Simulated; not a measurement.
System: AgAsSe₂, space group R-3m (No. 166).

Starting cell:
```xyz
4
Lattice="1.9575 1.1302 6.7920 -1.9575 1.1302 6.7920 0.0000 -2.2603 6.7920" Properties=species:S:1:pos:R:3 pbc="T T T"
Ag    0.0000    0.0000   10.1880
As    0.0000    0.0000    0.0000
Se    0.0000    0.0000    5.2978
Se    0.0000    0.0000   15.0782
```

Computed with an electronic-structure code: volume and cell lengths of one structure relaxed by several density functionals; plane waves with PAW datasets, Γ-centred k mesh. All runs: no spin polarisation.

- occupations: Gaussian
- smearing width: 0.1 eV

The space group named is that of the starting cell.

Predict the volume by functional. The cases: PBEsol; PBE+D3(BJ); PBE.

PBEsol gives 20.54 Å³/atom, PBE+D3(BJ) 20.80 Å³/atom and PBE 21.82 Å³/atom.

```tsv
functional	volume (Å³/atom)
PBEsol	20.54
PBE+D3(BJ)	20.80
PBE	21.82
```

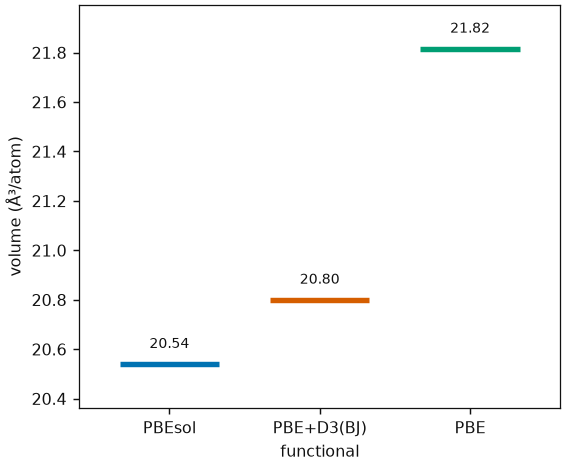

Time and hardware: 3 of the runs behind this (inputs of 4 atoms) took 87 to 95 s of wall time each, on one thread of Intel Xeon 6975P-C (Granite Rapids). The hosts were shared, so the times are rough. The program was a development build.
